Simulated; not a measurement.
Ga$_{15}$As$_{16}$Pb (cell charge −1, with a compensating background) (cell with a defect)

```cif
data_structure
_symmetry_space_group_name_H-M 'P 1'
_symmetry_Int_Tables_number 1
_cell_length_a 9.7997
_cell_length_b 9.7997
_cell_length_c 9.7997
_cell_angle_alpha 109.471
_cell_angle_beta 109.471
_cell_angle_gamma 109.471
_cell_volume 724.46
loop_
_atom_site_label
_atom_site_type_symbol
_atom_site_fract_x
_atom_site_fract_y
_atom_site_fract_z
_atom_site_occupancy
Pb1 Pb 0.25000 0.50000 0.25000 1
Ga1 Ga 0.50356 0.24595 0.25000 1
Ga2 Ga 0.75000 0.00000 0.25000 1
Ga3 Ga 0.75000 0.50000 0.75000 1
Ga4 Ga 0.99595 0.50000 0.50356 1
Ga5 Ga 0.25000 0.24595 0.50356 1
Ga6 Ga 0.50405 0.00761 0.50405 1
Ga7 Ga 0.75761 0.75405 0.50405 1
Ga8 Ga 0.99595 0.75356 0.25000 1
Ga9 Ga 0.50356 0.50000 0.99595 1
Ga10 Ga 0.74239 0.24644 0.99644 1
Ga11 Ga 0.99644 0.24644 0.74239 1
Ga12 Ga 0.25000 0.00000 0.75000 1
Ga13 Ga 0.50405 0.75405 0.75761 1
Ga14 Ga 0.99644 0.99239 0.99644 1
Ga15 Ga 0.25000 0.75356 0.99595 1
As1 As 0.25000 0.50000 0.96731 1
As2 As 0.49544 0.24785 0.99785 1
As3 As 0.75241 0.00241 0.00456 1
As4 As 0.74759 0.50000 0.50215 1
As5 As 0.96731 0.50000 0.25000 1
As6 As 0.25000 0.21731 0.25000 1
As7 As 0.50215 0.99759 0.25000 1
As8 As 0.74759 0.75215 0.25000 1
As9 As 0.99785 0.74544 0.99785 1
As10 As 0.50215 0.50000 0.74759 1
As11 As 0.75241 0.25456 0.75241 1
As12 As 0.99785 0.24785 0.49544 1
As13 As 0.25000 0.99759 0.50215 1
As14 As 0.53269 0.78269 0.53269 1
As15 As 0.00456 0.00241 0.75241 1
As16 As 0.25000 0.75215 0.74759 1
```

Level of theory: DFT PBEsol, scalar-relativistic, plane waves, PAW.

**What can the converged valence pseudo-density and electron localisation function tell about the bonding?**

Ga–As (2.42 Å): ρ is about 0.52 e/Å³ halfway; the ELF peaks at about 0.75 between the atoms; a shared electron pair.
As–Pb (2.77 Å): ρ at the midpoint is about 0.36 e/Å³; the ELF is about 0.45 at the midpoint and 0.30 at its lowest between the atoms.
Ga–As (2.43 Å): the density is about 0.51 e/Å³ at the midpoint; the ELF peaks at about 0.75 between the atoms: a shared electron pair.

**Does the calculation make it a metal, or give it a gap?**

It is gapped, with a Kohn–Sham gap of 0.32 eV at the computed k-points (the band edges may lie off the mesh, which would make the gap smaller).

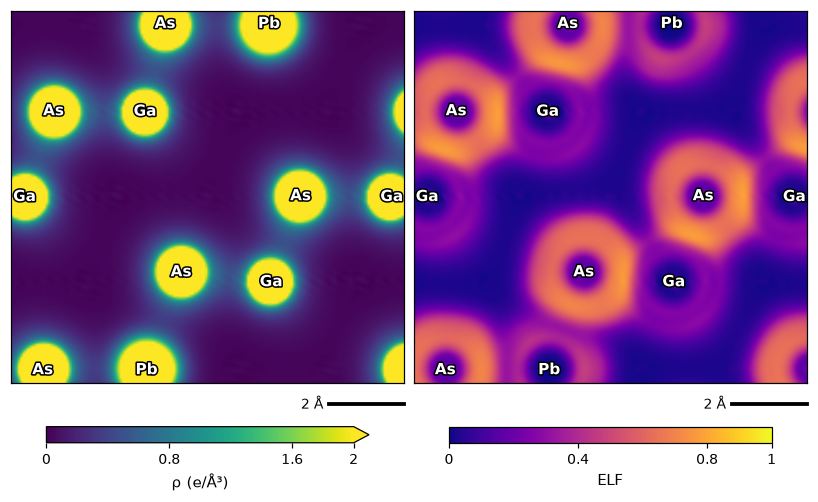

Computed valence pseudo-density and electron localisation function on the (101̄) plane of the calculation cell, in this order. 

Run time: the PBEsol relaxation behind this (32 atoms in its input) took 42 s of wall time on 8 threads of Arm Neoverse V1, with a peak memory of 2.1 GiB. The command was `dft run input.yaml --threads 8 --pin off --max-ram 16384MiB --backend cpu --events-out ev --progress --plain --runs-dir out`. The host was shared, so the time is rough. The program was a development build.
